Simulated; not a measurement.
## What a change does: single-point calculation on In16SiSe16

System: In16SiSe16 (defect cell, 33 atoms in the cell).
Method of run A: DFT PBE, scalar-relativistic, plane waves, PAW, spin-polarised.

The structure derives from a Materials Project entry. Text and figures count atoms from 1; the logs count them from 0 in places.

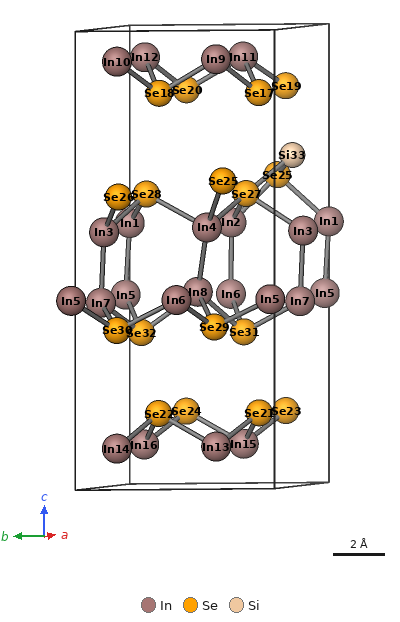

The structure as given in the input (ball-and-stick view of the cell of the calculation, seen at an oblique angle; atoms are numbered from 1 in the order of the input). An atom can appear more than once, as a periodic image. Near neighbours in the periodic cell (some may lie outside the picture): In has 1 In at 2.81 to 2.96 Å and 3 Se at 2.63 to 3.11 Å; Se has 3 In at 2.63 to 2.85 Å; Se has 3 In at 2.72 to 3.11 Å and 1 Si at 2.48 to 2.56 Å; Si has 3 Se at 2.48 to 2.56 Å.

## Input, run A
```yaml
crystal:
  lattice:
    - [8.094659, 0.0, 0.0]
    - [-4.047329, 7.01018, 0.0]
    - [0.0, 0.0, 18.052065]
  atoms:
    - { symbol: In, position: [-0.0453015942, -0.0115801294, 0.5695022994] }
    - { symbol: In, position: [-0.0474123115, 0.4768271723, 0.5690170027] }
    - { symbol: In, position: [0.4470017253, -0.0216940133, 0.5561889761] }
    - { symbol: In, position: [0.3649119154, 0.4388992995, 0.56586753] }
    - { symbol: In, position: [0.0070346146, 0.0232984067, 0.4128309906] }
    - { symbol: In, position: [0.0083967215, 0.494729736, 0.4125849409] }
    - { symbol: In, position: [0.508278003, 0.0105572468, 0.401773932] }
    - { symbol: In, position: [0.5730273133, 0.5420034186, 0.4232105269] }
    - { symbol: In, position: [0.2092629604, 0.3508553031, 0.9344858808] }
    - { symbol: In, position: [0.1969843319, 0.8450087359, 0.9311261831] }
    - { symbol: In, position: [0.6927725953, 0.3471347954, 0.9337906877] }
    - { symbol: In, position: [0.6932854298, 0.8402104763, 0.9339473003] }
    - { symbol: In, position: [0.2010920792, 0.3481477975, 0.0900871368] }
    - { symbol: In, position: [0.1959146973, 0.8452736436, 0.0874627128] }
    - { symbol: In, position: [0.6951200837, 0.3444561942, 0.0895114754] }
    - { symbol: In, position: [0.6945871552, 0.8443092537, 0.0896788487] }
    - { symbol: Se, position: [0.3646278255, 0.17846592, 0.8590100066] }
    - { symbol: Se, position: [0.3647947738, 0.6790941838, 0.8592799171] }
    - { symbol: Se, position: [0.8690716227, 0.1817230634, 0.8671601251], spin: 0.2 }
    - { symbol: Se, position: [0.8618023409, 0.6779544639, 0.8601463722] }
    - { symbol: Se, position: [0.3622655057, 0.1757982088, 0.1608752663] }
    - { symbol: Se, position: [0.3619419625, 0.6811582065, 0.1611853273] }
    - { symbol: Se, position: [0.8650600334, 0.1794889552, 0.1590197748] }
    - { symbol: Se, position: [0.8632946249, 0.6786485814, 0.1595148039] }
    - { symbol: Se, position: [0.0140107612, 0.263434982, 0.6715603213] }
    - { symbol: Se, position: [0.1265152453, 0.8183768638, 0.636905181] }
    - { symbol: Se, position: [0.6050182129, 0.3079902334, 0.6361310771], spin: 0.2 }
    - { symbol: Se, position: [0.6072727965, 0.8095126214, 0.636819131], spin: 0.2 }
    - { symbol: Se, position: [0.2119578826, 0.3604799021, 0.3507798462] }
    - { symbol: Se, position: [0.158440048, 0.8348290373, 0.3454962902] }
    - { symbol: Se, position: [0.6879651748, 0.342381167, 0.3336450767] }
    - { symbol: Se, position: [0.686763347, 0.8565193576, 0.3339582244] }
    - { symbol: Si, position: [0.6811914854, 0.0965575301, 0.7183000255], spin: 0.2 }
magnetization:
  spin_polarized: true
basis:
  ecutwfc: 420
  fft_grid_basis: typed
kpoints:
  mp_grid: { grid: [3, 3, 1] }
hamiltonian:
  xc: pbe
  pseudopotentials: { kind: paw }
scf:
  occupations: { method: gaussian, width: 0.05 }
output:
  forces: true
  stress: false
  eigenvalues: true
  bader: true
  write_density: true
  volumetric_format: npy
  populations: true
```

Launched with:
```bash
dft run input.yaml --threads 4 --pin off --max-ram 10240MiB --backend cpu --events-out ev --progress --plain --runs-dir out
```

Hardware: 4 threads of Arm Neoverse V1, 24 GiB of memory available, shared host.

## Output, shortened to warnings, some set-up lines, iterations and results (run A)
```
WARN: the starting moments were not kept: the SCF closed with an absolute magnetisation of 4.7e-5 μB, where they sum to 0.8 μB in size (4 sites). That is at most 0.1 of that sum. Measured as dr2_m measures the in/out step, that magnetisation stands 3.8e-11 eV from none, at or under the dr2_threshold of 1.0e-7 eV: it is no larger than a step whose dr2_m would equal this threshold. The system may …
Basis set: ecut = 420 eV, 20083 PW (Γ), exchange–correlation on 120×120×250 points (8 copies of the dense FFT grid, shifted against one another)
Symmetry: 1 space group operations
k-points: 5 of 9 (time reversal used)
Initial density: superposition of atomic densities (chi_scale 0.1, normalization cell, long waves kept (reshape's long-wave potential 0.87 eV rms))
[...]
SCF iter   1: F=—  HF=-177744.245525 eV  |F-HF|=—  |Δ(HF+E_count)|=         —  Δρ=2.56e-2 (↑2.56e-2 ↓2.42e-2)  dr2=1.47e2  dr2_m=1.72e-1  M=0.001 μB ∫|m|=0.156 μB  β_m=0.30  …
SCF iter   2: F=—  HF=-177723.473712 eV  |F-HF|=—  |Δ(HF+E_count)|=    2.08e1  Δρ=1.24e-2 (↑1.24e-2 ↓1.13e-2)  dr2=1.24e1  dr2_m=8.52e-2  M=0.000 μB ∫|m|=0.097 μB  β_m=0.30  …
SCF iter   3: F=—  HF=-177721.277853 eV  |F-HF|=—  |Δ(HF+E_count)|=    2.20e0  Δρ=7.97e-3 (↑7.97e-3 ↓7.12e-3)  dr2=2.26e0  dr2_m=4.21e-2  M=0.000 μB ∫|m|=0.074 μB  β_m=0.30  …
SCF iter   4: F=—  HF=-177720.844192 eV  |F-HF|=—  |Δ(HF+E_count)|=   4.34e-1  Δρ=5.26e-3 (↑5.26e-3 ↓4.73e-3)  dr2=8.15e-1  dr2_m=2.08e-2  M=0.000 μB ∫|m|=0.057 μB  β_m=0.30  …
SCF iter   5: F=—  HF=-177720.621381 eV  |F-HF|=—  |Δ(HF+E_count)|=   2.23e-1  Δρ=1.46e-3 (↑1.46e-3 ↓1.43e-3)  dr2=8.58e-2  dr2_m=1.02e-2  M=0.000 μB ∫|m|=0.043 μB  β_m=0.30  …
[... 5 lines ...]
SCF iter  11: F=—  HF=-177720.635701 eV  |F-HF|=—  |Δ(HF+E_count)|=   2.52e-4  Δρ=8.96e-6 (↑8.87e-6 ↓8.96e-6)  dr2=1.15e-5  dr2_m=4.97e-8  M=-0.000 μB ∫|m|=0.000 μB  β_m=0.73 …
SCF iter  12: F=—  HF=-177720.635793 eV  |F-HF|=—  |Δ(HF+E_count)|=   9.18e-5  Δρ=3.61e-6 (↑3.61e-6 ↓3.51e-6)  dr2=1.57e-6  dr2_m=1.27e-8  M=-0.000 μB ∫|m|=0.000 μB  β_m=0.70 …
SCF iter  13: F=—  HF=-177720.635794 eV  |F-HF|=—  |Δ(HF+E_count)|=   8.32e-7  Δρ=1.84e-6 (↑1.78e-6 ↓1.84e-6)  dr2=2.03e-7  dr2_m=4.42e-9  M=-0.000 μB ∫|m|=0.000 μB  β_m=0.85 …
SCF iter  14: F=-177720.635794 eV  HF=-177720.635794 eV  |F-HF|=2.12e-8  |Δ(HF+E_count)|=   5.30e-7  Δρ=6.92e-7 (↑6.92e-7 ↓6.48e-7)  dr2=4.07e-8  dr2_m=2.16e-10  M=-0.000 μB …
SCF 1 converged in 14 iterations: F = -177720.635794 eV  dr2 = 4.07e-8
WARN: the starting moments were not kept: the SCF closed with an absolute magnetisation of 4.7e-5 μB, where they sum to 0.8 μB in size (4 sites). That is at most 0.1 of that sum. Measured as dr2_m measures the in/out step, that magnetisation stands 3.8e-11 eV from none, at or under the …
SCF converged after 14 iterations
Magnetization: -0.0000 μB (234.0000 up, 234.0000 down)
Absolute magnetization: 0.0000 μB (∫|ρ↑−ρ↓|, with the PAW one-centre terms)
Spin contamination: 0.0000 ħ² per cell (⟨S²⟩ above its minimum at these occupations)
[...]
```

Run B used a changed input.

## The two runs side by side

| quantity | run A | run B |
| --- | --- | --- |
| outcome | converged | converged |
| free energy per atom (eV) | −5385.4738 | −5385.6668 |
| gap on the mesh (eV) | 0.39 | 0.11 |
| net moment of the cell (μB) | 0.00 | 0.97 |
| absolute moment of the cell (μB) | 0.00 | 1.06 |
| largest force (eV/Å) | 0.037 | 0.778 |
| SCF iterations | 14 | 27 |
| irreducible k-points | 5 | 5 |
| plane waves at Γ | 20083 | 20083 |
| wall time (shared host) | 5.5 min | 8.1 min |

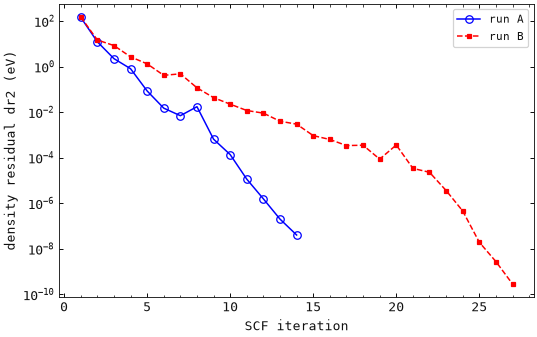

Convergence of the two runs: density residual dr2 against the SCF iteration. Run A takes 14 iterations in all, and run B takes 27.

Which change of the input explains these differences?

The change (lines with − go, lines with + come):
```diff
+total_charge: 1
```

The total energies belong to different systems, so their difference says nothing on which is more stable or more accurate. The gap on the mesh goes from 0.39 to 0.11 eV. The net moment of the cell goes from 0.00 to 0.97 μB. The largest force goes from 0.037 to 0.778 eV/Å. A charged cell is computed with a uniform neutralising background, so its energy and pressure depend on the cell and aren't those of a real crystal. The SCF takes 27 iterations against 14. On the same kind of shared host run B took about 1.5 times as long.

## Output, shortened to warnings, some set-up lines, iterations and results (run B)
```
Basis set: ecut = 420 eV, 20083 PW (Γ), exchange–correlation on 120×120×250 points (8 copies of the dense FFT grid, shifted against one another)
Symmetry: 1 space group operations
k-points: 5 of 9 (time reversal used)
Initial density: superposition of atomic densities (chi_scale 0.1, normalization cell, long waves kept (reshape's long-wave potential 0.87 eV rms))
[...]
SCF iter   1: F=—  HF=-177750.926700 eV  |F-HF|=—  |Δ(HF+E_count)|=         —  Δρ=2.57e-2 (↑2.57e-2 ↓2.47e-2)  dr2=1.53e2  dr2_m=1.70e-1  M=0.186 μB ∫|m|=0.217 μB  β_m=0.30  …
SCF iter   2: F=—  HF=-177730.026855 eV  |F-HF|=—  |Δ(HF+E_count)|=    2.09e1  Δρ=1.23e-2 (↑1.23e-2 ↓1.16e-2)  dr2=1.49e1  dr2_m=8.58e-2  M=0.136 μB ∫|m|=0.175 μB  β_m=0.30  …
SCF iter   3: F=—  HF=-177728.399106 eV  |F-HF|=—  |Δ(HF+E_count)|=    1.63e0  Δρ=8.45e-3 (↑8.45e-3 ↓7.97e-3)  dr2=8.46e0  dr2_m=4.23e-2  M=0.141 μB ∫|m|=0.172 μB  β_m=0.30  …
SCF iter   4: F=—  HF=-177727.253762 eV  |F-HF|=—  |Δ(HF+E_count)|=    1.15e0  Δρ=3.16e-3 (↑2.94e-3 ↓3.16e-3)  dr2=2.71e0  dr2_m=2.08e-2  M=0.164 μB ∫|m|=0.187 μB  β_m=0.30  …
SCF iter   5: F=—  HF=-177727.129935 eV  |F-HF|=—  |Δ(HF+E_count)|=   1.24e-1  Δρ=2.77e-3 (↑2.53e-3 ↓2.77e-3)  dr2=1.33e0  dr2_m=1.03e-2  M=0.200 μB ∫|m|=0.219 μB  β_m=0.30  …
[... 18 lines ...]
SCF iter  24: F=—  HF=-177727.006045 eV  |F-HF|=—  |Δ(HF+E_count)|=   7.59e-6  Δρ=3.92e-6 (↑3.92e-6 ↓3.46e-6)  dr2=4.62e-7  dr2_m=1.12e-7  M=0.971 μB ∫|m|=1.072 μB  β_m=0.78  …
SCF iter  25: F=—  HF=-177727.006046 eV  |F-HF|=—  |Δ(HF+E_count)|=   5.08e-7  Δρ=1.25e-6 (↑1.12e-6 ↓1.25e-6)  dr2=1.96e-8  dr2_m=1.16e-8  M=0.971 μB ∫|m|=1.073 μB  β_m=0.82  …
SCF iter  26: F=—  HF=-177727.006046 eV  |F-HF|=—  |Δ(HF+E_count)|=   5.19e-8  Δρ=2.97e-7 (↑2.97e-7 ↓2.67e-7)  dr2=2.77e-9  dr2_m=4.96e-10  M=0.971 μB ∫|m|=1.073 μB  β_m=0.79 …
SCF iter  27: F=-177727.006046 eV  HF=-177727.006046 eV  |F-HF|=2.91e-10  |Δ(HF+E_count)|=   3.14e-9  Δρ=1.10e-7 (↑1.10e-7 ↓9.80e-8)  dr2=2.87e-10  dr2_m=7.18e-11  M=0.971 μB …
SCF 1 converged in 27 iterations: F = -177727.006046 eV  dr2 = 2.87e-10
SCF converged after 27 iterations
Magnetization: 0.9711 μB (233.9856 up, 233.0144 down)
Absolute magnetization: 1.0580 μB (∫|ρ↑−ρ↓|, with the PAW one-centre terms)
Spin contamination: 0.0035 ħ² per cell (⟨S²⟩ above its minimum at these occupations)
Per-site moments (μB) at R_I (Å): [(0.007826259003536324, 1.1086790013400922), (0.007850982283088793, 1.109567211074343), (0.002151314517385754, 1.1045951528416764), (0.07436880053892393, 1.2074890634971134), (0.00030415938983977724, 1.0857706185198683), (0.0003023592181257054, 1.0860174445601547), …
Free energy (F): -177727.006046 eV
Harris-Foulkes:  -177727.006046 eV  (|F-HF|=2.91e-10)
Internal energy: -177727.003714 eV  (E = F + TS)
E sigma→0 (E₀):  -177727.004880 eV
Entropy (-TS):   -0.002332 eV (-0.071 meV/atom)
Fermi energy:    6.174456 eV
--- Per-component energies (eV) ---
  E_band       = -7671.498001
  E_kinetic    = 5793.424772
  E_local      = -67298.620097  (includes V_loc(G=0)·N_el)
  E_nonlocal   = -3630.610429
  E_hartree    = 30998.899651
  E_xc         = -5150.623825
  E_vxc        = -3182.914739  (∫ρ·V_xc dr)
  E_paw        = -97569.694246  (= ΣΔE_a)
  E_vpaw       = -1350.567738  (= ΣTr[D̂ρ^β])
  E_aug_tail   = -0.009165  (compensation charges beyond the density's cutoff)
  E_ewald      = -40869.770374
  E_smearing   = -0.002332  (= −TS)
  E_closure    = -0.000000  (closes the sum)
  E_deformation_potential = 11.897031  (in the stress; not in F)
  Σ components = -177727.006046   (vs F -177727.006046, Δ=0.00e0)
--- Forces (eV/Å), atoms counted from 1 ---
[...]
```

For run A: Warnings: starting moments were lost or changed. For run B: The cell is charged and computed with a neutralising background, so its energy and pressure depend on the cell and aren't those of a real crystal.
